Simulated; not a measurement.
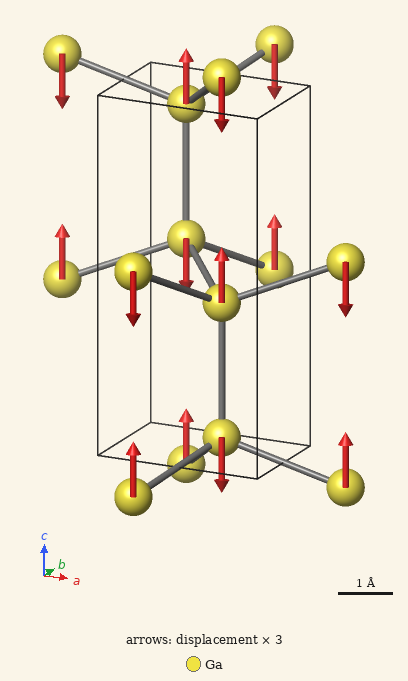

This is a relaxation of crystalline Ga (a generated structure, set up in P6_3/mmc). The starting structure is drawn; red arrows show the displacements (the part carried along by the change of the cell is left out), magnified 3 times.

A ball-and-stick model of the cell of the calculation, seen slightly off an axis.

Case: Ge → Ga on all its sites, cell and atoms relaxed.

The calculation used an electronic-structure code, DFT PBE, scalar-relativistic, plane waves, PAW.

Input file:
```yaml
crystal:
  lattice:
    - [4.1028749416, 0.0, 0.0]
    - [-2.0514374708, 3.5531939279, 0.0]
    - [0.0, 0.0, 6.7662754757]
  atoms:
    - { symbol: Ga, position: [0.6666666667, 0.3333333333, 0.0627911807] }
    - { symbol: Ga, position: [0.3333333333, 0.6666666667, 0.5627911807] }
    - { symbol: Ga, position: [0.6666666667, 0.3333333333, 0.4372088193] }
    - { symbol: Ga, position: [0.3333333333, 0.6666666667, 0.9372088193] }
basis:
  ecutwfc: 420
kpoints:
  mp_grid: { grid: [12, 12, 6] }
hamiltonian:
  xc: pbe
scf:
  occupations: { method: gaussian, width: 0.1 }
output:
  forces: true
  stress: true
  eigenvalues: true
relax:
  adjacent_minimum: "off"
  f_tol: 0.01
  max_steps: 60
  cell: { stress_tol: 0.1 }
```

Run as
```bash
dft run input.yaml --threads 1 --pin off --max-ram 2560MiB --backend cpu --events-out ev --progress --plain --runs-dir out
```

Question: Describe the change and its energy.

Answer: The largest moves relative to the cell, 0.35 Å, are those of Ga1, Ga2, Ga3 and Ga4. Ga2 goes along −c. Cell: a = b 4.103 → 4.445 Å (+8.3 %), c 6.766 → 5.539 Å (−18.1 %). Volume −3.9 %. Near-neighbour distances that change, for instance: Ga1–Ga3 4.233 → 2.769 Å, Ga1–Ga3 (another image) 2.533 → 2.770 Å, Ga1–Ga4 2.517 → 2.567 Å. New near contacts form: Ga1–Ga3 (4.23 → 2.77 Å), Ga2–Ga4 (4.23 → 2.77 Å). Among the angles between lasting bonds that change: Ga3–Ga1–Ga4 109.7° → 90.0°, Ga4–Ga1–Ga4 109.2° → 120.0°. The space group (tolerance 0.01 Å) goes from P6_3/mmc (No. 194) to P6/mmm (No. 191). Over 7 accepted moves (8 points after the start) the energy falls by 154 meV per atom. Largest force component: 0.028 eV/Å at the start, 0.00045 eV/Å at the end. The pressure goes from 1.37 to 0.04 GPa. The SCF was repeated once at an unchanged geometry on a basis and grid sized afresh for the cell, which shifted the energy by 0.4 meV per atom at most. Cost: 68 s on 1 thread of Intel(R) Xeon(R) 6975P-C (Granite Rapids), on a shared host, peak memory 0.51 GiB.
